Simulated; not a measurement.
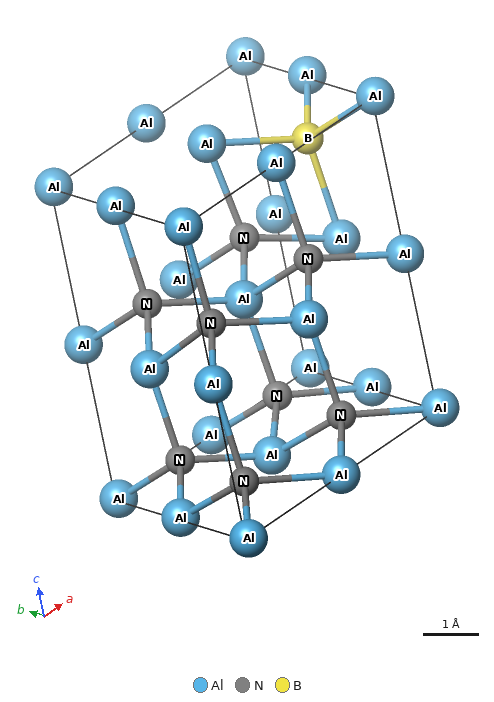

**Figure 1.** The structure as given in the input (ball-and-stick view of the cell of the calculation, seen slightly off an axis). An atom can appear more than once, as a periodic image.

# Al₈BN₈ (charge +2): geometry relaxation (part 1 of 3)

System: Al₈BN₈ (defect cell, 17 atoms in the cell, total charge +2).
Method: DFT PBE, scalar-relativistic, plane waves, PAW, spin-polarised.

The structure derives from a Materials Project entry. It belongs to a series of runs on one base structure; here: B interstitial, charge +2, atoms relaxed at the host's cell.

The program's output
```
Engine: dft, x86_64-unknown-linux-gnu
Pseudopotentials: kind: paw
Pseudopotential: Al, paw, valence charge 3, recommended cutoff 420 eV (normal), Al.paw
Pseudopotential: N, paw, valence charge 5, recommended cutoff 420 eV (normal), N.paw
Pseudopotential: B, paw, valence charge 3, recommended cutoff 420 eV (normal), B.paw
Functional definition: PBE
  parameter kappa = 0.804
  parameter beta = 0.06672455060314922
  exchange = pbe_x(kappa = kappa, mu = beta*pi^2/3)
  correlation = pbe_c(beta = beta)
Crystal: 17 atoms, lattice volume = 170.737 Å³
Basis set: ecut = 420 eV, 3383 PW (Γ), exchange–correlation on 90×90×90 points (8 copies of the dense FFT grid, shifted against one another)
Bands: 51, of which v1, the nominal top of the filled ones, is band 33 counted from 1 (32 counted from 0)
Symmetry: 24 space group operations
Space group: F-43m (ITA 216), of the structure as read, at distance tolerance 5.5e-5 Å
Magnetic group: BNS 216.74 (UNI 1576), of the structure as read, at distance tolerance 5.5e-5 Å
k-points: 1
Non-local potential: Al, projectors of the file, l = 0: 2, l = 1: 2, l = 2: 1
Non-local potential: N, projectors of the file, l = 0: 2, l = 1: 2, l = 2: 1
Non-local potential: B, projectors of the file, l = 0: 2, l = 1: 2, l = 2: 1
PAW form: soft (Blöchl's): semilocal exchange-correlation on the pseudo side does not see the compensation charge
PAW one-centre angular grid: Al, 110 points (default); XC on 64 Gauss nodes
PAW one-centre angular grid: N, 110 points (default); XC on 64 Gauss nodes
PAW one-centre angular grid: B, 110 points (default); XC on 64 Gauss nodes
Initial density: superposition of atomic densities (chi_scale 0.1, normalization cell, long waves kept (reshape's long-wave potential 0.01 eV rms))
Starting moments: Σ|m| = 1.001 μB on 11 of 17 sites
Initial wavefunctions: pseudopotential atomic-orbital guess
Functional: x = pbe(κ = 0.804, μ = 0.2195149727645171), c = pbe(β = 0.06672455060314922)
SCF iter   1: F=—  HF=-7569.238024 eV  |F-HF|=—  |Δ(HF+E_count)|=         —  Δρ=9.18e-2 (↑8.89e-2 ↓9.18e-2)  dr2=6.59e1  dr2_m=6.73e-2  M=1.000 μB ∫|m|=1.026 μB  β_m=0.30  ethr=3.10e-3  ⟨swp⟩=8.0  Hψ=536  notcnv=0  defer=2
preconditioner: auto → Resta (q_TF=auto, 2.323 Å⁻¹)  ε∞=3.9  [insulator: Δε(μ)=0.118 eV  Ē_g=13.416 eV  σ=0.010 eV  W_gap=1.00  n_scr=26 (ndim 8)  ℏωp=22.9 eV  f_vac=0.000  D(μ)=0.00/eV (n_scr^D=0)  ε∞_Penn≈3.9]
spin=Collinear: Resta preconditioning applied to the charge; magnetization (m = ρ↑ − ρ↓) channel mixes plain (no charge-response kernel on spin).
SCF iter   2: F=—  HF=-7553.555446 eV  |F-HF|=—  |Δ(HF+E_count)|=    1.57e1  Δρ=4.42e-2 (↑4.18e-2 ↓4.42e-2)  dr2=1.64e1  dr2_m=3.29e-2  M=1.000 μB ∫|m|=1.028 μB  β_m=0.30  ethr=3.10e-3  ⟨swp⟩=3.0  Hψ=209  notcnv=0  defer=24
SCF iter   3: F=—  HF=-7549.727286 eV  |F-HF|=—  |Δ(HF+E_count)|=    3.83e0  Δρ=3.04e-2 (↑2.13e-2 ↓3.04e-2)  dr2=4.53e0  dr2_m=1.76e-1  M=1.000 μB ∫|m|=1.014 μB  β_m=0.30  ethr=3.10e-3  ⟨swp⟩=3.0  Hψ=204  notcnv=0  defer=25
SCF iter   4: F=—  HF=-7549.155874 eV  |F-HF|=—  |Δ(HF+E_count)|=   5.71e-1  Δρ=1.70e-2 (↑1.52e-2 ↓1.70e-2)  dr2=1.51e0  dr2_m=5.36e-2  M=1.000 μB ∫|m|=1.004 μB  β_m=0.30  ethr=3.10e-3  ⟨swp⟩=2.0  Hψ=144  notcnv=0  defer=24
SCF iter   5: F=—  HF=-7549.387953 eV  |F-HF|=—  |Δ(HF+E_count)|=   2.32e-1  Δρ=1.94e-2 (↑9.01e-3 ↓1.94e-2)  dr2=2.29e0  dr2_m=6.28e-2  M=1.000 μB ∫|m|=1.040 μB  β_m=0.30  ethr=2.32e-3  ⟨swp⟩=3.0  Hψ=180  notcnv=0  defer=24
SCF iter   6: F=—  HF=-7549.068192 eV  |F-HF|=—  |Δ(HF+E_count)|=   3.20e-1  Δρ=1.22e-2 (↑5.77e-3 ↓1.22e-2)  dr2=8.68e-1  dr2_m=3.47e-2  M=1.000 μB ∫|m|=1.043 μB  β_m=0.30  ethr=2.32e-3  ⟨swp⟩=2.5  Hψ=126  notcnv=0  defer=24
SCF iter   7: F=—  HF=-7549.164509 eV  |F-HF|=—  |Δ(HF+E_count)|=   9.63e-2  Δρ=1.63e-2 (↑1.91e-3 ↓1.63e-2)  dr2=1.10e0  dr2_m=9.43e-2  M=1.000 μB ∫|m|=1.006 μB  β_m=0.30  ethr=1.34e-3  ⟨swp⟩=2.0  Hψ=136  notcnv=0  defer=24
SCF iter   8: F=—  HF=-7549.095407 eV  |F-HF|=—  |Δ(HF+E_count)|=   6.91e-2  Δρ=1.15e-2 (↑1.59e-3 ↓1.15e-2)  dr2=6.06e-1  dr2_m=4.27e-2  M=1.000 μB ∫|m|=1.008 μB  β_m=0.30  ethr=1.34e-3  ⟨swp⟩=1.0  Hψ=78  notcnv=0  defer=24
SCF iter   9: F=—  HF=-7549.052744 eV  |F-HF|=—  |Δ(HF+E_count)|=   4.27e-2  Δρ=1.33e-2 (↑6.17e-4 ↓1.33e-2)  dr2=7.00e-1  dr2_m=7.08e-2  M=1.000 μB ∫|m|=1.054 μB  β_m=0.30  ethr=9.32e-4  ⟨swp⟩=2.0  Hψ=104  notcnv=0  defer=24
SCF iter  10: F=—  HF=-7549.066141 eV  |F-HF|=—  |Δ(HF+E_count)|=   1.34e-2  Δρ=1.10e-2 (↑1.20e-3 ↓1.10e-2)  dr2=5.91e-1  dr2_m=3.88e-2  M=1.000 μB ∫|m|=1.058 μB  β_m=0.30  ethr=9.32e-4  ⟨swp⟩=1.0  Hψ=98  notcnv=0  defer=24
SCF iter  11: F=—  HF=-7549.095871 eV  |F-HF|=—  |Δ(HF+E_count)|=   2.97e-2  Δρ=1.42e-2 (↑7.21e-4 ↓1.42e-2)  dr2=8.14e-1  dr2_m=8.00e-2  M=1.000 μB ∫|m|=1.008 μB  β_m=0.30  ethr=9.10e-4  ⟨swp⟩=2.0  Hψ=89  notcnv=0  defer=25
SCF iter  12: F=—  HF=-7549.052277 eV  |F-HF|=—  |Δ(HF+E_count)|=   4.36e-2  Δρ=1.02e-2 (↑5.62e-4 ↓1.02e-2)  dr2=4.56e-1  dr2_m=3.72e-2  M=1.000 μB ∫|m|=1.010 μB  β_m=0.30  ethr=9.10e-4  ⟨swp⟩=1.0  Hψ=98  notcnv=0  defer=24
SCF iter  13: F=—  HF=-7549.060590 eV  |F-HF|=—  |Δ(HF+E_count)|=   8.31e-3  Δρ=8.64e-3 (↑1.45e-3 ↓8.64e-3)  dr2=4.10e-1  dr2_m=2.05e-2  M=1.000 μB ∫|m|=1.013 μB  β_m=0.30  ethr=7.01e-4  ⟨swp⟩=1.0  Hψ=98  notcnv=0  defer=24
SCF iter  14: F=—  HF=-7549.028552 eV  |F-HF|=—  |Δ(HF+E_count)|=   3.20e-2  Δρ=6.27e-3 (↑1.48e-3 ↓6.27e-3)  dr2=2.37e-1  dr2_m=9.43e-3  M=1.000 μB ∫|m|=1.015 μB  β_m=0.30  ethr=6.31e-4  ⟨swp⟩=1.0  Hψ=78  notcnv=0  defer=24
SCF iter  15: F=—  HF=-7549.096571 eV  |F-HF|=—  |Δ(HF+E_count)|=   6.80e-2  Δρ=7.66e-3 (↑3.20e-3 ↓7.66e-3)  dr2=4.80e-1  dr2_m=8.12e-3  M=1.000 μB ∫|m|=1.017 μB  β_m=0.30  ethr=3.65e-4  ⟨swp⟩=1.5  Hψ=101  notcnv=0  defer=24
Mixer restart at iter 15: flushing history
spin-set hold released at iteration 15 (site moments' squared step at or under half its running peak, from the soft ceiling on): the magnetisation degrees of freedom join the quasi-Newton model from the next iteration; the mixer history was flushed
SCF iter  16: F=—  HF=-7549.028125 eV  |F-HF|=—  |Δ(HF+E_count)|=   6.84e-2  Δρ=1.40e-2 (↑2.13e-3 ↓1.40e-2)  dr2=6.09e-1  dr2_m=8.87e-2  M=1.000 μB ∫|m|=1.045 μB  β_m=0.16  ethr=3.65e-4  ⟨swp⟩=2.0  Hψ=142  notcnv=0  defer=24
SCF iter  17: F=—  HF=-7549.034643 eV  |F-HF|=—  |Δ(HF+E_count)|=   6.52e-3  Δρ=5.23e-3 (↑1.96e-3 ↓5.23e-3)  dr2=2.09e-1  dr2_m=4.92e-3  M=1.000 μB ∫|m|=1.019 μB  β_m=0.18  ethr=3.65e-4  ⟨swp⟩=1.0  Hψ=98  notcnv=0  defer=24
SCF iter  18: F=—  HF=-7549.024409 eV  |F-HF|=—  |Δ(HF+E_count)|=   1.02e-2  Δρ=1.20e-2 (↑1.46e-3 ↓1.20e-2)  dr2=4.48e-1  dr2_m=6.70e-2  M=1.000 μB ∫|m|=1.038 μB  β_m=0.13  ethr=3.22e-4  ⟨swp⟩=1.0  Hψ=78  notcnv=0  defer=24  recentre
SCF iter  19: F=—  HF=-7549.024544 eV  |F-HF|=—  |Δ(HF+E_count)|=   1.35e-4  Δρ=5.39e-3 (↑1.41e-3 ↓5.39e-3)  dr2=1.90e-1  dr2_m=6.48e-3  M=1.000 μB ∫|m|=1.018 μB  β_m=0.62  ethr=3.22e-4  ⟨swp⟩=1.0  Hψ=78  notcnv=0  defer=24
SCF iter  20: F=—  HF=-7549.081267 eV  |F-HF|=—  |Δ(HF+E_count)|=   5.67e-2  Δρ=1.48e-2 (↑2.12e-4 ↓1.48e-2)  dr2=8.49e-1  dr2_m=8.76e-2  M=1.000 μB ∫|m|=1.070 μB  β_m=0.81  ethr=2.93e-4  ⟨swp⟩=1.0  Hψ=78  notcnv=0  defer=24  recentre
SCF iter  21: F=—  HF=-7549.079725 eV  |F-HF|=—  |Δ(HF+E_count)|=   1.54e-3  Δρ=1.45e-2 (↑7.13e-5 ↓1.45e-2)  dr2=8.22e-1  dr2_m=8.26e-2  M=1.000 μB ∫|m|=1.069 μB  β_m=0.90  ethr=2.93e-4  ⟨swp⟩=1.0  Hψ=118  notcnv=0  defer=24
SCF iter  22: F=—  HF=-7549.071480 eV  |F-HF|=—  |Δ(HF+E_count)|=   8.25e-3  Δρ=1.38e-2 (↑8.21e-5 ↓1.38e-2)  dr2=7.65e-1  dr2_m=7.51e-2  M=1.000 μB ∫|m|=1.067 μB  β_m=0.31  ethr=2.93e-4  ⟨swp⟩=1.0  Hψ=78  notcnv=0  defer=24
SCF iter  23: F=—  HF=-7549.051656 eV  |F-HF|=—  |Δ(HF+E_count)|=   1.98e-2  Δρ=1.29e-2 (↑8.62e-5 ↓1.29e-2)  dr2=6.70e-1  dr2_m=6.61e-2  M=1.000 μB ∫|m|=1.065 μB  β_m=0.08  ethr=2.93e-4  ⟨swp⟩=1.0  Hψ=78  notcnv=0  defer=24
SCF iter  24: F=—  HF=-7549.031769 eV  |F-HF|=—  |Δ(HF+E_count)|=   1.99e-2  Δρ=9.83e-3 (↑4.27e-4 ↓9.83e-3)  dr2=3.80e-1  dr2_m=4.03e-2  M=1.000 μB ∫|m|=1.036 μB  β_m=0.23  ethr=2.93e-4  ⟨swp⟩=1.0  Hψ=78  notcnv=0  defer=24
SCF iter  25: F=—  HF=-7549.029691 eV  |F-HF|=—  |Δ(HF+E_count)|=   2.08e-3  Δρ=5.64e-3 (↑1.86e-4 ↓5.64e-3)  dr2=1.31e-1  dr2_m=1.21e-2  M=1.000 μB ∫|m|=1.011 μB  β_m=0.26  ethr=2.93e-4  ⟨swp⟩=1.0  Hψ=78  notcnv=0  defer=24
SCF iter  26: F=—  HF=-7549.028564 eV  |F-HF|=—  |Δ(HF+E_count)|=   1.13e-3  Δρ=2.20e-4 (↑1.13e-4 ↓2.20e-4)  dr2=8.25e-5  dr2_m=2.30e-5  M=1.000 μB ∫|m|=1.013 μB  β_m=0.63  ethr=2.01e-4  ⟨swp⟩=1.0  Hψ=98  notcnv=0  defer=24
SCF iter  27: F=—  HF=-7549.028989 eV  |F-HF|=—  |Δ(HF+E_count)|=   4.26e-4  Δρ=3.96e-3 (↑5.38e-5 ↓3.96e-3)  dr2=6.25e-2  dr2_m=6.23e-3  M=1.000 μB ∫|m|=1.017 μB  β_m=0.63  ethr=1.27e-7  ⟨swp⟩=2.0  Hψ=133  notcnv=0  defer=24
SCF iter  28: F=—  HF=-7549.028793 eV  |F-HF|=—  |Δ(HF+E_count)|=   1.97e-4  Δρ=2.60e-3 (↑2.88e-5 ↓2.60e-3)  dr2=2.79e-2  dr2_m=2.62e-3  M=1.000 μB ∫|m|=1.012 μB  β_m=0.51  ethr=1.27e-7  ⟨swp⟩=2.5  Hψ=156  notcnv=0  defer=24
SCF iter  29: F=—  HF=-7549.028591 eV  |F-HF|=—  |Δ(HF+E_count)|=   2.02e-4  Δρ=3.83e-4 (↑2.62e-5 ↓3.83e-4)  dr2=5.61e-4  dr2_m=6.17e-5  M=1.000 μB ∫|m|=1.013 μB  β_m=0.45  ethr=1.27e-7  ⟨swp⟩=2.0  Hψ=92  notcnv=0  defer=24
SCF iter  30: F=—  HF=-7549.028592 eV  |F-HF|=—  |Δ(HF+E_count)|=   1.57e-6  Δρ=3.76e-5 (↑1.36e-5 ↓3.76e-5)  dr2=3.66e-6  dr2_m=8.03e-7  M=1.000 μB ∫|m|=1.013 μB  β_m=0.49  ethr=2.40e-8  ⟨swp⟩=11.5  Hψ=585  notcnv=0
SCF iter  31: F=—  HF=-7549.028595 eV  |F-HF|=—  |Δ(HF+E_count)|=   2.20e-6  Δρ=1.40e-5 (↑8.76e-6 ↓1.40e-5)  dr2=5.89e-7  dr2_m=1.19e-7  M=1.000 μB ∫|m|=1.013 μB  β_m=0.56  ethr=5.63e-9  ⟨swp⟩=4.5  Hψ=317  notcnv=0
SCF iter  32: F=—  HF=-7549.028596 eV  |F-HF|=—  |Δ(HF+E_count)|=   1.02e-6  Δρ=1.51e-5 (↑4.64e-6 ↓1.51e-5)  dr2=6.55e-7  dr2_m=1.23e-7  M=1.000 μB ∫|m|=1.013 μB  β_m=0.64  ethr=9.05e-10  ⟨swp⟩=4.0  Hψ=275  notcnv=0
SCF iter  33: F=-7549.028596 eV  HF=-7549.028596 eV  |F-HF|=9.85e-9  |Δ(HF+E_count)|=   3.34e-7  Δρ=4.21e-6 (↑1.43e-6 ↓4.21e-6)  dr2=4.62e-8  dr2_m=9.85e-9  M=1.000 μB ∫|m|=1.013 μB  ethr=9.05e-10  ⟨swp⟩=3.5  Hψ=244  notcnv=0
SCF 1 converged in 33 iterations: F = -7549.028596 eV  dr2 = 4.62e-8
  greatest PAW one-centre occupation: 0.766 electrons in one spin orbital (limit 2), on the N atom at site 9 (counted from 0), in its partial waves of l = 0
relax step   1: F+E_penalty+E_count = -7549.02859606 eV  Δ(F+E_penalty+E_count) = +0.000e0 eV  max|allowed force component| = 5.587e-1 eV/Å  Δτ_max = 0.0000 Å  (33 SCF iters, dr2 threshold 1.56e-5 eV, accepted)
Initial density: handed on by an earlier stage of this run
Starting moments: Σ|m| = 1.001 μB on 11 of 17 sites; this step starts from the density that it was given
Initial wavefunctions: those handed on with the density
iter 1 solved again at ethr=8.17e-4 eV; its pass at ethr=3.10e-3 eV (dr2=5.31e-1 eV) is discarded
```

Timing: the PBE relaxation behind this (17 atoms in its input) took 3.2 s on 4 threads of AMD EPYC 9R45 (Zen 5), with a peak memory of 0.43 GiB. Launch command: `dft run input.yaml --threads 4 --pin off --max-ram 10240MiB --backend cpu --events-out ev --progress --plain --runs-dir out`. The machine was shared, so the time is rough. The program was a development build.
